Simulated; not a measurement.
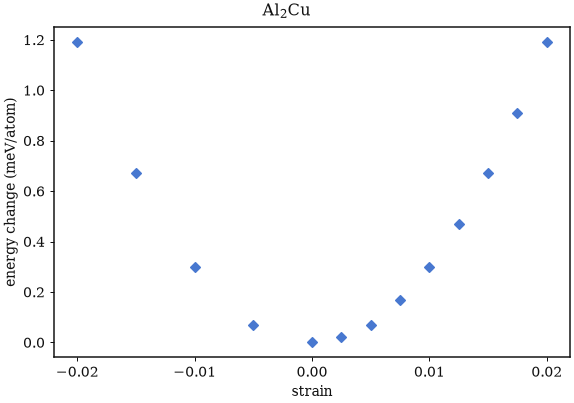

Plotted: energy change against strain for Al₂Cu, space group P4/mmm (No. 123).

Cell as given: a = 4.084 Å, b = 4.084 Å, c = 2.846 Å, α = 90.00°, β = 90.00°, γ = 90.00°; 3 atoms.

Calculation: homogeneous strain of a crystal along one Voigt pattern with engineering shear, fractional coordinates fixed, by plane-wave density functional theory with PAW datasets, free energies less that of the undisturbed cell; scalar-relativistic. Level: PBEsol, no spin polarisation.

wave cutoff 420 eV; k mesh 12×12×16; occupations Gaussian; smearing width 0.15 eV; k shift (0, 0, 0) (mesh steps); start relaxed; strain pattern (0, 0, 0, 0, 1, 0) (xx yy zz yz xz xy with engineering shear).

The points at strain −0.015, −0.005, 0.01 and 0.02 follow from computed ones by symmetry.

The numbers behind the figure:

```csv
strain,energy change (meV/atom)
-0.0200,1.19
-0.0150,0.67
-0.0100,0.30
-0.0050,0.07
0.0000,0.00
0.0025,0.02
0.0050,0.07
0.0075,0.17
0.0100,0.30
0.0125,0.47
0.0150,0.67
0.0175,0.91
0.0200,1.19
```

Time and hardware: 9 of the runs behind this (PBEsol single point; inputs of 3 atoms) needed 14 to 40 s of wall time each (median 28 s), on one thread of Arm Neoverse V2. The hosts were shared, so the times are rough. The program was a development build.
